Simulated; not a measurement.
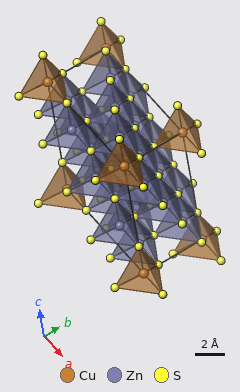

A defect cell of composition Zn15CuS16, before the relaxation. A polyhedral model of the cell of the calculation, seen slightly off an axis.

The calculation used DFT PBEsol, scalar-relativistic, plane waves, PAW.

Input file:
```yaml
crystal:
  lattice:
    - [-5.3561492871, -5.3561492871, 5.3561492871]
    - [5.3561492871, 5.3561492871, 5.3561492871]
    - [-5.3561492871, 5.3561492871, -5.3561492871]
  atoms:
    - { symbol: Cu, position: [1.0, 0.0, 0.0], spin: 0.2 }
    - { symbol: Zn, position: [0.25, 0.0, 0.75] }
    - { symbol: Zn, position: [0.0, 0.25, 0.75] }
    - { symbol: Zn, position: [0.5, 0.0, 0.5] }
    - { symbol: Zn, position: [0.25, 0.25, 0.5] }
    - { symbol: Zn, position: [0.0, 0.5, 0.5] }
    - { symbol: Zn, position: [0.75, 0.0, 0.25] }
    - { symbol: Zn, position: [0.5, 0.25, 0.25] }
    - { symbol: Zn, position: [0.25, 0.5, 0.25] }
    - { symbol: Zn, position: [0.0, 0.75, 0.25] }
    - { symbol: Zn, position: [0.75, 0.25, 0.0] }
    - { symbol: Zn, position: [0.5, 0.5, 0.0] }
    - { symbol: Zn, position: [0.25, 0.75, 0.0] }
    - { symbol: Zn, position: [0.75, 0.5, 0.75] }
    - { symbol: Zn, position: [0.5, 0.75, 0.75] }
    - { symbol: Zn, position: [0.75, 0.75, 0.5] }
    - { symbol: S, position: [0.0, 0.25, 0.0], spin: 0.2 }
    - { symbol: S, position: [0.25, 0.25, 0.75] }
    - { symbol: S, position: [0.0, 0.5, 0.75] }
    - { symbol: S, position: [0.5, 0.25, 0.5] }
    - { symbol: S, position: [0.25, 0.5, 0.5] }
    - { symbol: S, position: [0.0, 0.75, 0.5] }
    - { symbol: S, position: [0.75, 0.25, 0.25] }
    - { symbol: S, position: [0.5, 0.5, 0.25] }
    - { symbol: S, position: [0.25, 0.75, 0.25] }
    - { symbol: S, position: [0.0, 0.0, 0.25], spin: 0.2 }
    - { symbol: S, position: [0.75, 0.5, 0.0] }
    - { symbol: S, position: [0.5, 0.75, 0.0] }
    - { symbol: S, position: [0.25, 0.0, 0.0], spin: 0.2 }
    - { symbol: S, position: [0.75, 0.75, 0.75], spin: 0.2 }
    - { symbol: S, position: [0.5, 0.0, 0.75] }
    - { symbol: S, position: [0.75, 0.0, 0.5] }
  host:
    lattice:
      - [0.0, 2.6780746436, 2.6780746436]
      - [2.6780746436, 0.0, 2.6780746436]
      - [2.6780746436, 2.6780746436, 0.0]
    atoms:
      - { symbol: Zn, position: [0.0, 0.0, 0.0] }
      - { symbol: S, position: [0.25, 0.25, 0.25] }
basis:
  ecutwfc: 420
  xc_grid: 2
kpoints:
  mp_grid: { grid: [2, 2, 2], shift: [0.5, 0.5, 0.5] }
hamiltonian:
  xc: pbesol
scf:
  occupations: { method: gaussian, width: 0.02 }
  lower_state_search: "off"
output:
  forces: true
  stress: false
  eigenvalues: true
  populations: true
  charged_corrections:
    defect_position: [1.0, 0.0, 0.0]
    epsilon: [[8.9977, 0.0, 0.0], [0.0, 8.9977, 0.0], [0.0, 0.0, 8.9977]]
magnetization:
  spin_polarized: true
relax:
  adjacent_minimum: "off"
  f_tol: 0.03
  max_steps: 40
```

Command:
```bash
dft run input.yaml --threads 8 --pin off --max-ram 16384MiB --backend cpu --events-out ev --progress --plain --runs-dir out
```

What does the optimiser find from here?

Over 2 geometry steps the energy falls by 37.3 meV per cell of the calculation. The largest force component goes from 0.18 to 0.0067 eV/Å. The largest moves, 0.045 Å, are those of S17, S26, S29 and S30. S30 goes along [1 1 1]. By element the largest moves are S 0.045 Å, Zn 0.019 Å. Cu stays in place. The cell stays as it was. Some distances before and after: Cu1–S17 2.319 → 2.275 Å, Zn10–S22 2.319 → 2.327 Å, Zn10–S25 2.319 → 2.323 Å. The run took 55 s on 8 threads of Arm Neoverse V1 (shared host), peak memory 2.4 GiB.
